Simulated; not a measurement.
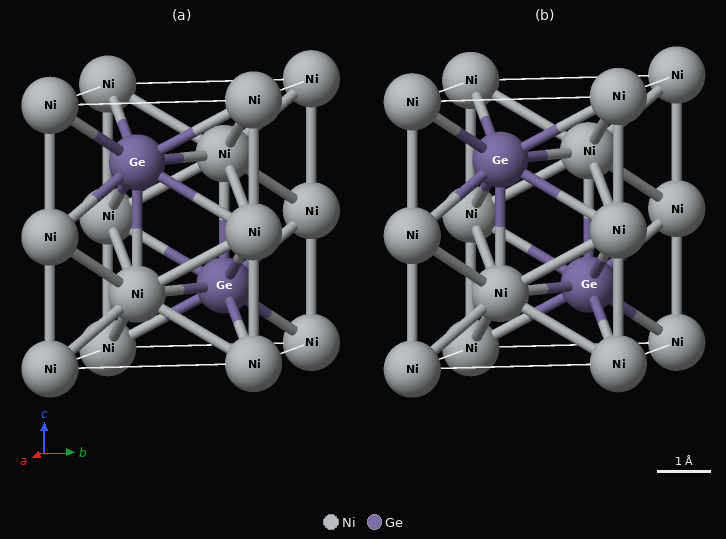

The structure of solid Ni2Ge (set up in P6_3/mmc) (coarse preliminary run) before (left) and after (right) a relaxation, at one scale.

The picture is a ball-and-stick view of the cell of the calculation, seen slightly off an axis.

Theory: DFT PBE, scalar-relativistic, plane waves, PAW. Set-up: plane-wave cutoff 420 eV; k-point mesh 6 × 6 × 4; occupations gaussian; smearing width 0.1 eV; collinear spin; cell and atoms relaxed; force threshold 0.04 eV/Å; at most 70 steps.

Question: What changed between the two?

Answer: After 2 accepted moves (3 points after the start) the energy has fallen by 59.8 meV per cell of the calculation. All forces vanish by symmetry, so only the cell relaxes. The pressure goes from 7.41 to 0.18 GPa. The SCF was repeated once at an unchanged geometry on a basis and grid sized afresh for the cell, which shifted the energy by 1.0 meV per cell of the calculation at most. The atoms keep their places relative to the cell (all moves are under 0.005 Å). The volume changes by +3.8 %, with a = b 3.980 → 4.026 Å (+1.2 %), c 5.024 → 5.095 Å (+1.4 %). Near-neighbour distances that change, for instance: Ni–Ni 2.512 → 2.548 Å, Ge–Ni 2.512 → 2.548 Å, Ni–Ni 2.619 → 2.651 Å, Ge–Ni 2.619 → 2.651 Å. The space group stays P6_3/mmc (No. 194). The program noted that the starting moments weren't kept.

Time and hardware: the PBE cell relaxation behind this (6 atoms in its input) took 35 s of wall time on one thread of Intel Xeon 6975P-C (Granite Rapids), with a peak memory of 0.53 GiB. Command: `dft run input.yaml --threads 1 --pin off --max-ram 2560MiB --backend cpu --events-out ev --progress --plain --runs-dir out`. The host was shared, so the time is rough. The program was a development build.
